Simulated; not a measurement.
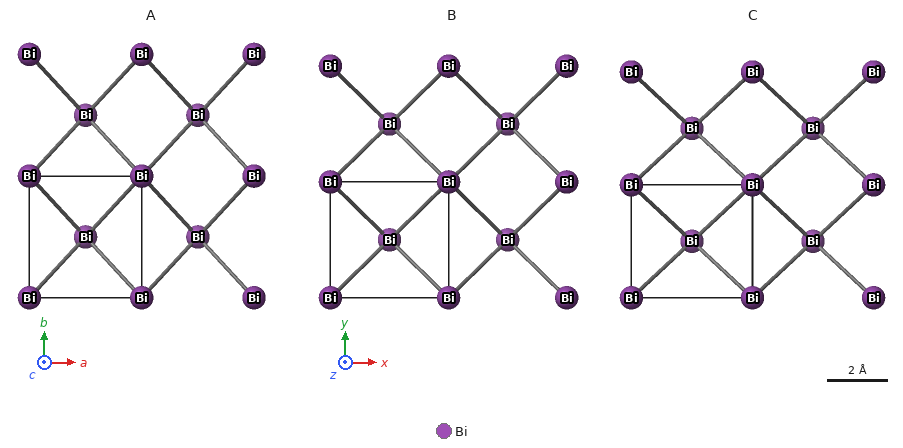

A scan of a crystal of Bi (Im-3m) along one coordinate. x, y and z are the Cartesian axes of the input. The picture is a ball-and-stick view of the conventional cell (2 times the calculation's cell), repeated 2 × 2 × 1 with one cell outlined, seen along the c axis. Lengths and directions refer to the drawn axes.

Method: DFT PBE+D3(BJ), scalar-relativistic, plane waves, PAW. Settings: plane-wave cutoff 420 eV; k-point mesh 18 × 18 × 18; occupations gaussian; smearing width 0.15 eV; no spin polarisation. Energies (free energies at the smearing named) are counted from the cell as listed in its source, which wasn't relaxed.

Question: Which coordinate changes from frame to frame?

Answer: The cell is strained along x and oppositely along y, with the atoms kept at their fractional coordinates. In the frames the strain is −0.04 (A), 0.01 (B), 0.035 (C). Their energies are 1.42 meV/atom, 0.08 meV/atom, 1.00 meV/atom.

Time and hardware: 9 of the runs behind this (PBE+D3(BJ) single point) took 1.9 to 8.8 s of wall time each (median 8.1 s), on one thread (processor not recorded). The program was a development build.
